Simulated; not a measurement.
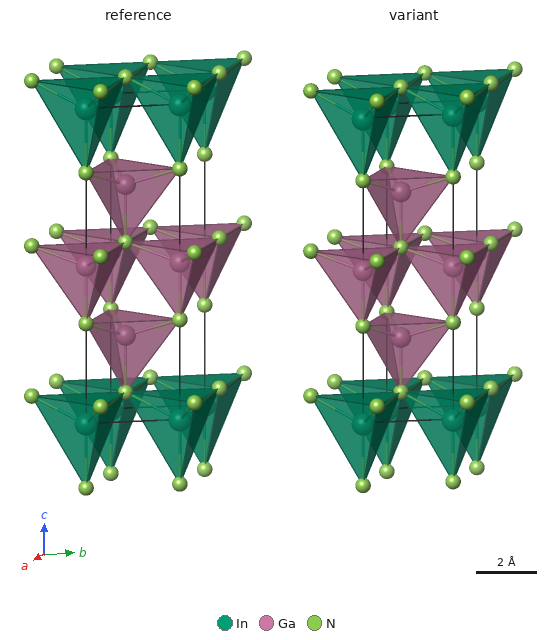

Left: crystalline InGa3N4 (set up in P3m1). Right: the same structure after one change, at the same scale. The picture is a polyhedral view of the cell of the calculation, seen slightly off an axis.

Method: DFT PBEsol, scalar-relativistic, plane waves, PAW. (plane-wave cutoff 420 eV; k-point mesh 12 × 12 × 4; occupations gaussian; smearing width 0.02 eV; no spin polarisation)

The crystal is put under a hydrostatic pressure of 25 GPa. Cell and atoms are relaxed at that pressure.

And its effect?

The energy rises by 94.5 meV per atom. The pressure goes from 0.0 to 25.0 GPa. The gap on the k-mesh goes from 0.68 to 1.04 eV. Cell: a = b 3.264 → 3.133 Å (−4.0 %), c 10.713 → 10.364 Å (−3.3 %). Volume −10.9 %. The In atom moves most relative to the cell: 0.026 Å along −c. Largest moves by element: In 0.026 Å, N 0.018 Å, Ga 0.010 Å. Near-neighbour distances before and after: In–N 2.169 → 2.079 Å, Ga–N 1.982 → 1.903 Å, Ga–N 1.923 → 1.853 Å, Ga–N 1.949 → 1.879 Å. The space group stays P3m1 (No. 156).

Of two of the runs behind this (inputs of 8 atoms), the shorter took 28 s of wall time and the longer 57 s, on 2 to 4 threads of Arm Neoverse V1 or Intel Xeon 6975P-C (Granite Rapids). For example: PBEsol cell relaxation, 57 s on 4 threads. The hosts were shared, and the program was a development build.
